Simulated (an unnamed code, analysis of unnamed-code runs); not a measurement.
**Na-H pair in ZnO: local vibrational mode, PBE**

Aim: the local vibrational mode of the Na-H pair in ZnO, to be set beside the measurement. Set-up: PBE, 72-site cell, PBE lattice, 420 eV, k: the single point 1/4 1/4 1/4, anharmonic cut along the mode. The model is a cell of 72 host atoms with Na put on another atom's site and H put in between. The frequencies come from force constants among the defect atom and its neighbours, with the masses of the isotopes named.

Measured beforehand: O-H stretch, 1H: 3304 cm⁻¹ at 9 K, by FTIR absorption (“Critical increase in Na-doping facilitates acceptor band movements that yields ~180 meV shallow hole conduction in ZnO bulk crystals”, 2017, pmc:5341155).

Calculated with the unnamed code; plane-wave PAW DFT, PBE; relaxation of all atoms of a defect supercell.

## (1) The starting structure

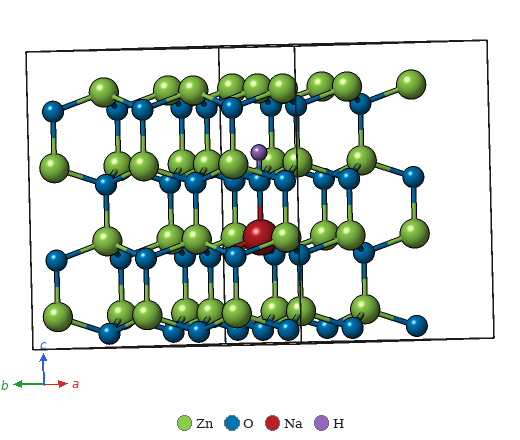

The cell as given, from a free direction (zinc green, oxygen blue, sodium red, hydrogen purple).

The cell holds 73 atoms: 35 Zn, 36 O, 1 Na and 1 H. Cell: a = 9.839 Å, b = 9.839 Å, c = 10.587 Å, α = 90.0°, β = 90.0°, γ = 120.0°. It derives from ZnO (space group P6_3mc). Nearest the centre at fractional (0.556, 0.444, 0.642): O39 at 0.50 Å, H73 at 1.51 Å, Na38 at 1.51 Å, Zn61 at 2.21 Å, Zn29 at 2.21 Å, Zn37 at 2.21 Å, O60 at 2.86 Å, O28 at 2.86 Å.

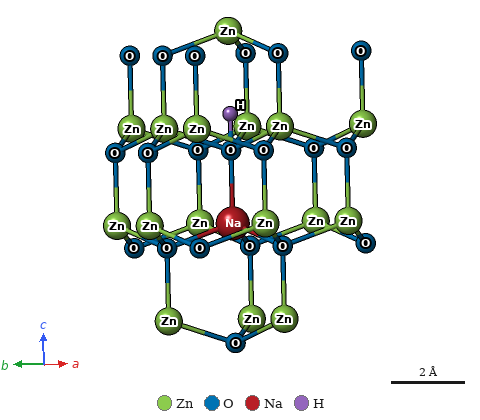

The atoms within 5 Å of the centre.

The host's primitive cell comes from a first run (plane-wave PAW DFT, PBE; relaxation of the host's cell and atoms): vectors of 3.280, 3.280 and 5.293 Å. That is 12.33 Å³ an atom, 3.6 % over the diffraction cell's volume. The supercell is built on it.

## (2) Relaxation, charge 0

Every later number rests on the structure around the defect, so the atoms are relaxed at the host's lattice first.

Input file relax/input.yaml:

```yaml
relax:
  f_tol: 0.01
  max_steps: 80
  random_displacement: { amplitude: 0.02, seed: 368 }
crystal:
  lattice:
    - [9.83855992, 0.0, 0.0]
    - [-4.91927996, 8.52044283, 0.0]
    - [0.0, 0.0, 10.58650209]
  atoms:
    - { symbol: Zn, position: [0.111111111, 0.222222222, 0.249983552] }
    - { symbol: Zn, position: [0.222222222, 0.111111111, -1.6448e-05] }
    - { symbol: O, position: [0.222222222, 0.111111111, 0.189521448] }
    - { symbol: O, position: [0.111111111, 0.222222222, 0.439521448] }
    - { symbol: Zn, position: [0.111111111, 0.222222222, 0.749983552] }
    - { symbol: Zn, position: [0.222222222, 0.111111111, 0.499983552] }
    - { symbol: O, position: [0.222222222, 0.111111111, 0.689521448] }
    - { symbol: O, position: [0.111111111, 0.222222222, 0.939521448] }
    - { symbol: Zn, position: [0.111111111, 0.555555556, 0.249983552] }
    - { symbol: Zn, position: [0.222222222, 0.444444444, -1.6448e-05] }
    - { symbol: O, position: [0.222222222, 0.444444444, 0.189521448] }
    - { symbol: O, position: [0.111111111, 0.555555556, 0.439521448] }
    - { symbol: Zn, position: [0.111111111, 0.555555556, 0.749983552] }
    - { symbol: Zn, position: [0.222222222, 0.444444444, 0.499983552] }
    - { symbol: O, position: [0.222222222, 0.444444444, 0.689521448] }
    - { symbol: O, position: [0.111111111, 0.555555556, 0.939521448] }
    - { symbol: Zn, position: [0.111111111, 0.888888889, 0.249983552] }
    - { symbol: Zn, position: [0.222222222, 0.777777778, -1.6448e-05] }
    - { symbol: O, position: [0.222222222, 0.777777778, 0.189521448] }
    - { symbol: O, position: [0.111111111, 0.888888889, 0.439521448] }
    - { symbol: Zn, position: [0.111111111, 0.888888889, 0.749983552] }
    - { symbol: Zn, position: [0.222222222, 0.777777778, 0.499983552] }
    - { symbol: O, position: [0.222222222, 0.777777778, 0.689521448] }
    - { symbol: O, position: [0.111111111, 0.888888889, 0.939521448] }
    - { symbol: Zn, position: [0.444444444, 0.222222222, 0.249983552] }
    - { symbol: Zn, position: [0.555555556, 0.111111111, -1.6448e-05] }
    - { symbol: O, position: [0.555555556, 0.111111111, 0.189521448] }
    - { symbol: O, position: [0.444444444, 0.222222222, 0.439521448] }
    - { symbol: Zn, position: [0.444444444, 0.222222222, 0.749983552] }
    - { symbol: Zn, position: [0.555555556, 0.111111111, 0.499983552] }
    - { symbol: O, position: [0.555555556, 0.111111111, 0.689521448] }
    - { symbol: O, position: [0.444444444, 0.222222222, 0.939521448] }
    - { symbol: Zn, position: [0.444444444, 0.555555556, 0.249983552] }
    - { symbol: Zn, position: [0.555555556, 0.444444444, -1.6448e-05] }
    - { symbol: O, position: [0.555555556, 0.444444444, 0.189521448] }
    - { symbol: O, position: [0.444444444, 0.555555556, 0.439521448] }
    - { symbol: Zn, position: [0.444444444, 0.555555556, 0.749983552] }
    - { symbol: Na, position: [0.555555556, 0.444444444, 0.499983552] }
    - { symbol: O, position: [0.555555556, 0.444444444, 0.689521448] }
    - { symbol: O, position: [0.444444444, 0.555555556, 0.939521448] }
    - { symbol: Zn, position: [0.444444444, 0.888888889, 0.249983552] }
    - { symbol: Zn, position: [0.555555556, 0.777777778, -1.6448e-05] }
    - { symbol: O, position: [0.555555556, 0.777777778, 0.189521448] }
    - { symbol: O, position: [0.444444444, 0.888888889, 0.439521448] }
    - { symbol: Zn, position: [0.444444444, 0.888888889, 0.749983552] }
    - { symbol: Zn, position: [0.555555556, 0.777777778, 0.499983552] }
    - { symbol: O, position: [0.555555556, 0.777777778, 0.689521448] }
    - { symbol: O, position: [0.444444444, 0.888888889, 0.939521448] }
    - { symbol: Zn, position: [0.777777778, 0.222222222, 0.249983552] }
    - { symbol: Zn, position: [0.888888889, 0.111111111, -1.6448e-05] }
    - { symbol: O, position: [0.888888889, 0.111111111, 0.189521448] }
    - { symbol: O, position: [0.777777778, 0.222222222, 0.439521448] }
    - { symbol: Zn, position: [0.777777778, 0.222222222, 0.749983552] }
    - { symbol: Zn, position: [0.888888889, 0.111111111, 0.499983552] }
    - { symbol: O, position: [0.888888889, 0.111111111, 0.689521448] }
    - { symbol: O, position: [0.777777778, 0.222222222, 0.939521448] }
    - { symbol: Zn, position: [0.777777778, 0.555555556, 0.249983552] }
    - { symbol: Zn, position: [0.888888889, 0.444444444, -1.6448e-05] }
    - { symbol: O, position: [0.888888889, 0.444444444, 0.189521448] }
    - { symbol: O, position: [0.777777778, 0.555555556, 0.439521448] }
    - { symbol: Zn, position: [0.777777778, 0.555555556, 0.749983552] }
    - { symbol: Zn, position: [0.888888889, 0.444444444, 0.499983552] }
    - { symbol: O, position: [0.888888889, 0.444444444, 0.689521448] }
    - { symbol: O, position: [0.777777778, 0.555555556, 0.939521448] }
    - { symbol: Zn, position: [0.777777778, 0.888888889, 0.249983552] }
    - { symbol: Zn, position: [0.888888889, 0.777777778, -1.6448e-05] }
    - { symbol: O, position: [0.888888889, 0.777777778, 0.189521448] }
    - { symbol: O, position: [0.777777778, 0.888888889, 0.439521448] }
    - { symbol: Zn, position: [0.777777778, 0.888888889, 0.749983552] }
    - { symbol: Zn, position: [0.888888889, 0.777777778, 0.499983552] }
    - { symbol: O, position: [0.888888889, 0.777777778, 0.689521448] }
    - { symbol: O, position: [0.777777778, 0.888888889, 0.939521448] }
    - { symbol: H, position: [0.555555999, 0.444444001, 0.784609448] }
basis:
  ecutwfc: 420
  xc_grid: 2
hamiltonian:
  xc: pbe
kpoints:
  mp_grid: { grid: [1, 1, 1], shift: [0.25, 0.25, 0.25] }
scf:
  occupations: { method: fermi_dirac, width: 0.01 }
  max_iter: 120
output:
  forces: true
checkpoint:
  write: "../relax.run"
  compress: false
  write_wavefunctions: true
  write_every: 100000
```

On the command line:

```bash
$ dft run input.yaml --threads 4 --pin off --max-ram 7536MiB --backend cpu --events-out ev --progress --plain --runs-dir out
```

Numbers of over 12 decimals in the logs are rounded to 6 here.

The program printed:

```text
[... repeated set-up lines and file paths are left out, and long positions are rounded to six places ...]
Engine: dft, aarch64-unknown-linux-gnu
Pseudopotentials: kind: paw
Pseudopotential: Zn, paw, valence charge 12, recommended cutoff 420 eV (normal), Zn.paw
Pseudopotential: O, paw, valence charge 6, recommended cutoff 420 eV (normal), O.paw
Pseudopotential: Na, paw, valence charge 9, recommended cutoff 420 eV (normal), Na.paw
Pseudopotential: H, paw, valence charge 1, recommended cutoff 420 eV (normal), H.paw
Functional definition: PBE
  parameter kappa = 0.804
  parameter beta = 0.066725
  exchange = pbe_x(kappa = kappa, mu = beta*pi^2/3)
  correlation = pbe_c(beta = beta)
Crystal: 73 atoms, lattice volume = 887.455 Å³
Basis set: ecut = 420 eV, 17351 PW (Γ), exchange–correlation on 144×144×144 points (8 copies of the dense FFT grid, shifted against one another)
Bands: 396, of which v1, the nominal top of the filled ones, is band 323 counted from 1 (322 counted from 0)
Symmetry: 1 space group operations
k-points: 1
Non-local potential: Zn, projectors of the file, l = 0: 2, l = 1: 2, l = 2: 3, l = 3: 1
Non-local potential: O, projectors of the file, l = 0: 2, l = 1: 2, l = 2: 1
Non-local potential: Na, projectors of the file, l = 0: 3, l = 1: 2, l = 2: 1
Non-local potential: H, projectors of the file, l = 0: 2, l = 1: 1
PAW form: soft (Blöchl's): semilocal exchange-correlation on the pseudo side does not see the compensation charge
PAW one-centre angular grid: Zn, 590 points (default); XC on 64 Gauss nodes
PAW one-centre angular grid: O, 110 points (default); XC on 64 Gauss nodes
PAW one-centre angular grid: Na, 110 points (default); XC on 64 Gauss nodes
PAW one-centre angular grid: H, 110 points (default); XC on 64 Gauss nodes
Initial density: superposition of atomic densities (neutral atoms: chi_scale 0, normalization atom), corrected by the library's trained network
Initial wavefunctions: pseudopotential atomic-orbital guess
Functional: x = pbe(κ = 0.804, μ = 0.219515), c = pbe(β = 0.066725)
SCF iter   1: F=—  HF=-138108.262769 eV  |F-HF|=—  |Δ(HF+E_count)|=         —  Δρ=2.11e-3  dr2=2.95e-2  ethr=1.77e-3  ⟨swp⟩=6.0  Hψ=1641  notcnv=0  defer=6
preconditioner: auto → Resta (q_TF=auto, 2.588 Å⁻¹)  ε∞=7.3  [insulator: Δε(μ)=1.970 eV  Ē_g=12.635 eV  σ=0.010 eV  W_gap=1.00  n_scr=242 (ndim 8)  ℏωp=31.6 eV  f_vac=0.044  D(μ)=0.00/eV (n_scr^D=0)  ε∞_Penn≈7.3]
SCF iter   2: F=—  HF=-138108.261616 eV  |F-HF|=—  |Δ(HF+E_count)|=   1.15e-3  Δρ=1.00e-3  dr2=5.90e-3  ethr=4.57e-6  ⟨swp⟩=2.0  Hψ=783  notcnv=0  defer=69
SCF iter   3: F=—  HF=-138108.262973 eV  |F-HF|=—  |Δ(HF+E_count)|=   1.36e-3  Δρ=4.18e-4  dr2=2.18e-3  ethr=9.13e-7  ⟨swp⟩=2.0  Hψ=614  notcnv=0  defer=69
SCF iter   4: F=—  HF=-138108.263371 eV  |F-HF|=—  |Δ(HF+E_count)|=   3.98e-4  Δρ=1.60e-4  dr2=2.63e-4  ethr=3.38e-7  ⟨swp⟩=2.0  Hψ=653  notcnv=0  defer=69
SCF iter   5: F=—  HF=-138108.263363 eV  |F-HF|=—  |Δ(HF+E_count)|=   8.50e-6  Δρ=7.87e-5  dr2=6.77e-5  ethr=4.07e-8  ⟨swp⟩=2.0  Hψ=610  notcnv=0  defer=69
SCF iter   6: F=—  HF=-138108.263372 eV  |F-HF|=—  |Δ(HF+E_count)|=   9.63e-6  Δρ=3.99e-5  dr2=1.44e-5  ethr=1.05e-8  ⟨swp⟩=2.0  Hψ=649  notcnv=0  defer=69
SCF iter   7: F=-138108.263371 eV  HF=-138108.263371 eV  |F-HF|=2.30e-7  |Δ(HF+E_count)|=   1.83e-6  Δρ=1.48e-5  dr2=1.85e-6  ethr=3.87e-10  ⟨swp⟩=3.0  Hψ=1504  notcnv=0
SCF 1 converged in 7 iterations: F = -138108.263371 eV  dr2 = 1.85e-6
  greatest PAW one-centre occupation: 1.001 electrons in one spin orbital (limit 2), on the Na atom at site 37 (counted from 0), in its partial waves of l = 1
relax step   1: F+E_penalty+E_count = -138108.26337081 eV  Δ(F+E_penalty+E_count) = +0.000e0 eV  max|allowed force component| = 3.303e0 eV/Å  Δτ_max = 0.0000 Å  (7 SCF iters, dr2 threshold 2.50e-6 eV, accepted)
[... the SCF cycles and remarks between the steps are left out from here to the last step ...]
relax step   2: F+E_penalty+E_count = -138109.44359707 eV  Δ(F+E_penalty+E_count) = -1.180e0 eV  max|allowed force component| = 2.324e0 eV/Å  Δτ_max = 0.1393 Å  (7 SCF iters, dr2 threshold 1.00e-4 eV, accepted)
relax step   3: F+E_penalty+E_count = -138110.07484132 eV  Δ(F+E_penalty+E_count) = -6.312e-1 eV  max|allowed force component| = 5.971e-1 eV/Å  Δτ_max = 0.1996 Å  (7 SCF iters, dr2 threshold 1.00e-4 eV, accepted)
relax step   4: F+E_penalty+E_count = -138110.10310514 eV  Δ(F+E_penalty+E_count) = -2.826e-2 eV  max|allowed force component| = 3.290e-2 eV/Å  Δτ_max = 0.0489 Å  (6 SCF iters, dr2 threshold 2.35e-5 eV, accepted)
relax step   5: F+E_penalty+E_count = -138110.10429134 eV  Δ(F+E_penalty+E_count) = -1.186e-3 eV  max|allowed force component| = 1.746e-2 eV/Å  Δτ_max = 0.0070 Å  (8 SCF iters, accepted)
SCF iter   1: F=—  HF=-138110.104390 eV  |F-HF|=—  |Δ(HF+E_count)|=         —  Δρ=3.11e-4  dr2=3.89e-4  ethr=5.38e-7  ⟨swp⟩=4.0  Hψ=973  notcnv=0  defer=67
SCF iter   2: F=—  HF=-138110.104264 eV  |F-HF|=—  |Δ(HF+E_count)|=   1.26e-4  Δρ=1.53e-4  dr2=9.49e-5  ethr=6.02e-8  ⟨swp⟩=3.0  Hψ=779  notcnv=0  defer=67
SCF iter   3: F=—  HF=-138110.104551 eV  |F-HF|=—  |Δ(HF+E_count)|=   2.87e-4  Δρ=2.89e-5  dr2=7.34e-6  ethr=1.47e-8  ⟨swp⟩=3.0  Hψ=653  notcnv=0  defer=67
SCF iter   4: F=—  HF=-138110.104551 eV  |F-HF|=—  |Δ(HF+E_count)|=   2.92e-7  Δρ=1.52e-5  dr2=2.04e-6  ethr=1.14e-9  ⟨swp⟩=2.0  Hψ=651  notcnv=0  defer=67
SCF iter   5: F=—  HF=-138110.104550 eV  |F-HF|=—  |Δ(HF+E_count)|=   2.13e-7  Δρ=6.24e-6  dr2=4.14e-7  ethr=3.16e-10  ⟨swp⟩=2.0  Hψ=651  notcnv=0  defer=67
SCF iter   6: F=—  HF=-138110.104550 eV  |F-HF|=—  |Δ(HF+E_count)|=   3.55e-8  Δρ=3.67e-6  dr2=1.30e-7  ethr=1.55e-11  ⟨swp⟩=5.0  Hψ=1556  notcnv=0
SCF iter   7: F=-138110.104550 eV  HF=-138110.104550 eV  |F-HF|=1.72e-9  |Δ(HF+E_count)|=   4.27e-8  Δρ=1.26e-6  dr2=1.79e-8  ethr=1.55e-11  ⟨swp⟩=5.0  Hψ=1282  notcnv=0
SCF 6 converged in 7 iterations: F = -138110.104550 eV  dr2 = 1.79e-8
relax step   6: F+E_penalty+E_count = -138110.10455033 eV  Δ(F+E_penalty+E_count) = -2.590e-4 eV  max|allowed force component| = 6.988e-3 eV/Å  Δτ_max = 0.0034 Å  (7 SCF iters, accepted)
NSCF: frozen V_eff on 1 k-points
the band table was solved once a step of the walk had ended and its energy, with any forces and stress, was formed, with the checks that follow a solve (1364 applications of the Hamiltonian). They found nothing against the state; [...]
SCF converged after 7 iterations
Free energy (F): -138110.104550 eV
Harris-Foulkes:  -138110.104550 eV  (|F-HF|=1.72e-9)
Internal energy: -138110.104550 eV  (E = F + TS)
E sigma→0 (E₀):  -138110.104550 eV
Fermi energy:    7.714417 eV
--- Per-component energies (eV) ---
  E_band       = 671.377962
  E_kinetic    = 10994.766449
  E_local      = -72838.698663  (includes V_loc(G=0)·N_el)
  E_nonlocal   = 23528.768706
  E_hartree    = 29835.839699
  E_xc         = -7464.685782
  E_vxc        = -5219.528225  (∫ρ·V_xc dr)
  E_paw        = -70078.627207  (= ΣΔE_a)
  E_vpaw       = -15465.686096  (= ΣTr[D̂ρ^β])
  E_aug_tail   = 0.073942  (compensation charges beyond the density's cutoff)
  E_ewald      = -52087.541693
  E_smearing   = -0.000000  (= −TS)
  E_closure    = -0.000000  (closes the sum)
  Σ components = -138110.104550   (vs F -138110.104550, Δ=0.00e0)
--- Forces (eV/Å), atoms counted from 1 ---
  atom   1  Zn    -0.00062304    -0.00029377    -0.00031665
  atom   2  Zn    -0.00016800    -0.00189084    -0.00011105
  [... 25 atoms left out ...]
  atom  28  O     -0.00010763     0.00233878     0.00295968
  atom  29  Zn     0.00029186     0.00338212    -0.00336275
  [... 1 atom left out ...]
  atom  31  O      0.00079341    -0.00077444    -0.00006704
  [... 4 atoms left out ...]
  atom  36  O      0.00251065    -0.00109745     0.00273530
  atom  37  Zn    -0.00115012     0.00087921    -0.00344042
  atom  38  Na    -0.00043241     0.00066752    -0.00258005
  atom  39  O      0.00620401    -0.00314730     0.00261747
  [... 20 atoms left out ...]
  atom  60  O     -0.00174445    -0.00251236     0.00105851
  atom  61  Zn    -0.00328390    -0.00223785     0.00079170
  [... 11 atoms left out ...]
  atom  73  H     -0.00698848     0.00177081    -0.00236817
  max |Σ_I F_I| component: 5.17e-4 eV/Å
--- Band table (eV) ---
  k-point 0: bands = ["-42.3685", "-14.3907", "-14.3341", "-14.3334", [... 388 left out ...] "16.6235", "16.6674", "16.7883", "16.8425"]
--- Relaxed structure (6 steps of the walk, 6 accepted, 0 SCFs on fresh bases) ---
  F+E_penalty+E_count = -138110.10455033 eV   max|allowed force component| = 6.988e-3 eV/Å
  atoms:
    - { symbol: Zn, position: [0.110743, 0.222357, 0.249067] }
    - { symbol: Zn, position: [0.221342, 0.110536, 0.000106] }
    [... 25 atoms left out ...]
    - { symbol: O, position: [0.435358, 0.203829, 0.436834] }
    - { symbol: Zn, position: [0.431390, 0.197044, 0.751408] }
    [... 1 atom left out ...]
    - { symbol: O, position: [0.557080, 0.109981, 0.687648] }
    [... 4 atoms left out ...]
    - { symbol: O, position: [0.435619, 0.563906, 0.436848] }
    - { symbol: Zn, position: [0.431836, 0.567786, 0.751738] }
    - { symbol: Na, position: [0.555505, 0.443958, 0.508357] }
    - { symbol: O, position: [0.555361, 0.444343, 0.723174] }
    [... 20 atoms left out ...]
    - { symbol: O, position: [0.795693, 0.564124, 0.436958] }
    - { symbol: Zn, position: [0.802652, 0.568241, 0.751258] }
    [... 11 atoms left out ...]
    - { symbol: H, position: [0.556211, 0.443817, 0.815805] }
```

It took 1.9 min on 4 threads of Arm Neoverse V2, shared host; peak memory 2.2 GiB; 7.3 min of CPU time.

The steps of the relaxation:

```
step  energy less that of the first step (eV)  largest force component (eV/Å)
   1                                   0.0000                          3.3032
   2                                  -1.1802                          2.3244
   3                                  -1.8115                          0.5971
   4                                  -1.8397                          0.0329
   5                                  -1.8409                          0.0175
   6                                  -1.8412                          0.0070
```

The atoms that moved most (Å, from the sites as typed, ahead of the random displacement, the mean shift of all atoms taken out):

```
atom      dx      dy      dz  length
 O39   0.000   0.001   0.355   0.355
 H73   0.011  -0.004   0.329   0.329
Zn61   0.184   0.110   0.013   0.214
Zn29  -0.003  -0.213   0.014   0.213
Zn37  -0.183   0.106   0.018   0.212
 O28   0.002  -0.155  -0.029   0.158
 O60   0.135   0.075  -0.028   0.157
 O36  -0.127   0.073  -0.029   0.149
```

Neighbours of the ideal centre at the end:

```
atom  distance (Å)
 O39         0.856
Na38         1.418
 H73         1.837
Zn61         2.401
Zn37         2.403
Zn29         2.404
 O36         2.982
 O60         2.985
 O28         2.989
```

Neighbours of the added atoms: H73: O39 0.98, Zn34 2.09, Zn61 2.21 Å.

Numbers from this step:

- free energy: -138110.1046 eV

The relaxation ends 25 meV an atom lower than the displaced start, with a largest force component of 0.0070 eV/Å.

(Part 1 of 2 ends here.)

[Logs are printed without paths, hosts, clocks, repeated set-up lines and the standing remarks that a program may print on its own settings, such as how far it seeks lower states.]

[Hosts, paths, dates, database ids (printed as entryN), source tags and the programs' standing remarks are cut or masked in the printed files.]

[For some hosts the program warned that the k-mesh of the response run may be too coarse for force constants and the static dielectric constant; such warnings are not shown here.]
